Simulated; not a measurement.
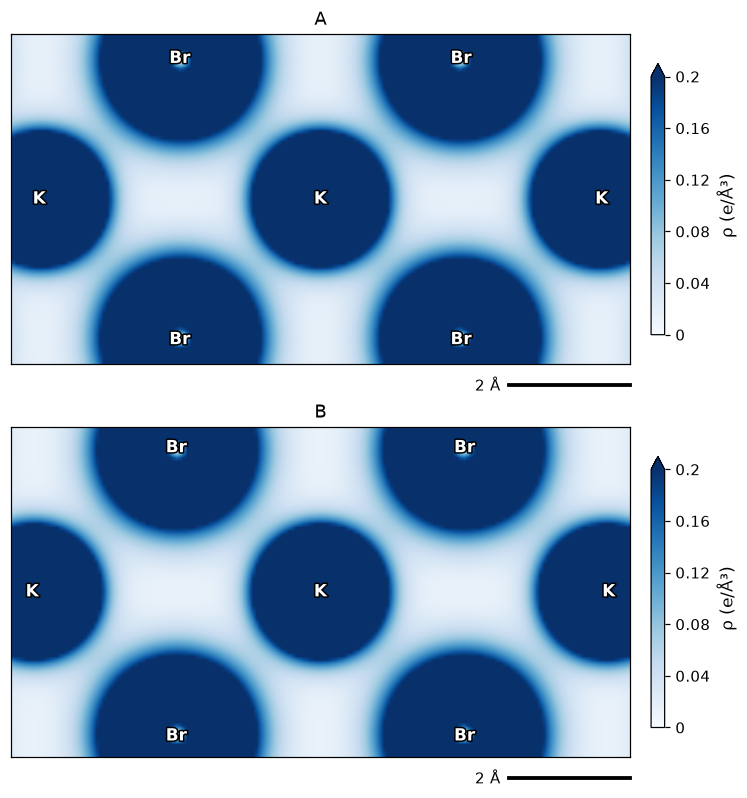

KBr. The valence pseudo-density of two cells that differ in size and shape, on the (110) plane of each (indices in the axes of the calculation cell), at one length scale and on one colour scale: B has 39.4 Å³ an atom and A 34.8.

Space group I4/mmm.

Method: DFT PBE, scalar-relativistic, plane waves, PAW.

The density is the valence pseudo-density of a PAW calculation; it isn't the true density close to the nuclei.

The larger cell:

```xyz
2
Lattice="0.0000 3.3748 3.4571 3.3748 0.0000 3.4571 3.3748 3.3748 0.0000" Properties=species:S:1:pos:R:3 pbc="T T T"
K     0.0000    0.0000    0.0000
Br    3.3748    3.3748    3.4571
```

The smaller cell: a = 4.598 Å, b = 4.598 Å, c = 4.656 Å, α = 59.58°, β = 59.58°, γ = 60.83°.

What does the compression do to the bonding and the properties?

From the larger cell to the smaller, one K–Br contact goes from 3.37 to 3.29 Å, and the density at its midpoint from 0.08 to 0.09 e/Å³; the pressure goes from −0.5 to 1.3 GPa; the Kohn–Sham gap goes from 4.2 eV to 4.5 eV.

Of two timed runs behind this (PBE single point; inputs of 2 atoms), the shorter took 2.2 s of wall time and the longer 2.6 s, on one thread of Arm Neoverse V1. The hosts were shared with other jobs. The program was a development build.
